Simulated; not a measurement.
# Ni: what the fields show

```
Ni
1.0
     2.44802    0.00000    0.00000
    -1.22401    2.12005    0.00000
     0.00000    0.00000    4.07281
Ni
2
Direct
  0.66667 0.33333 0.75000
  0.33333 0.66667 0.25000
```

Space group P6₃/mmc; a structure from a database of computed crystals, not necessarily the ambient phase; spin-polarised.

Method: Kohn-Sham DFT of a periodic cell, PBE0, built-in PAW.

The density is the valence pseudo-density of a PAW calculation; it isn't the true density close to the nuclei.

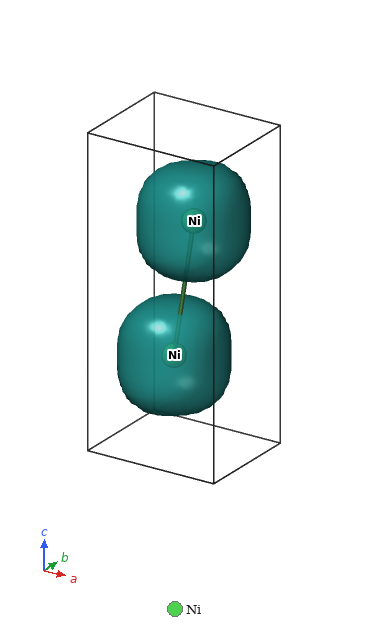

Figure 1. Isosurface of the magnetisation density (up minus down) at +0.06 e/Å³ (teal), seen slightly off an axis. Sticks mark near contacts.

> Where is the spin, and how is it ordered?

The spin density sits on Ni: +0.8 μB (×2) in one cell of 2 atoms: parallel moments (a ferromagnetic arrangement) in this solution. The cell of the calculation (2 atoms) carries 1.4 μB of net spin moment.

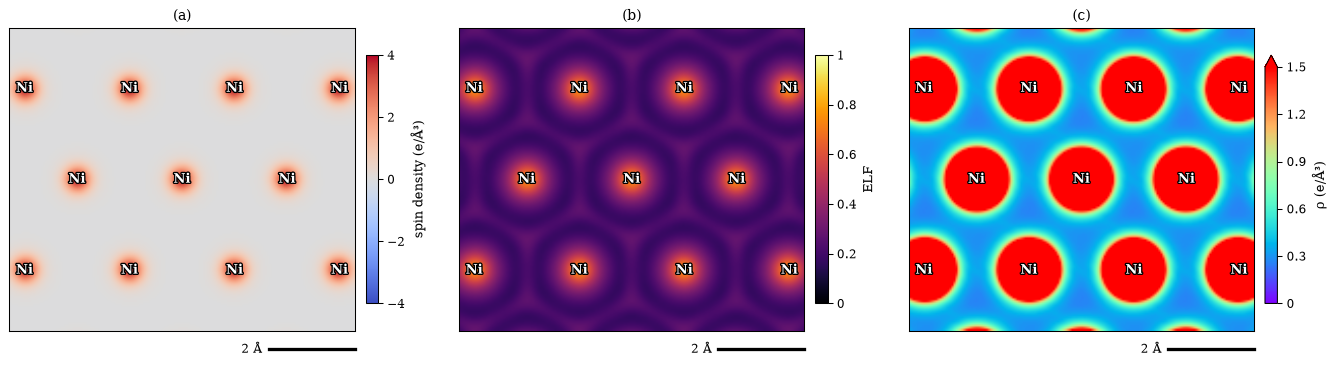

Figure 2. (a) spin density; (b) electron localisation function; (c) valence pseudo-density on the (001) plane of the conventional cell.

> Describe what can be read from this map.

- The plane passes through Ni nuclei.
- Ni–Ni (2.45 Å): ρ at the midpoint is about 0.35 e/Å³; the ELF is about 0.20 at the midpoint; no shared electron pair shows on this line.
- Between the atoms the lowest density in this plane is 0.26 e/Å³.
- The features right at Ni lie inside the PAW spheres, where the map follows smoothed inner orbitals and isn't to be read closely.

> Does the calculation give a band gap?

It has no gap at the Fermi level in this calculation.

Run time: the PBE0 single point behind this (2 atoms in its input) took 40 s on 2 threads of Arm Neoverse V1, with a peak memory of 0.62 GiB. The command was `dft run input.yaml --threads 2 --pin off --max-ram 5632MiB --backend cpu --events-out ev --progress --plain --runs-dir out`. The host was shared with other jobs. The program was a development build.
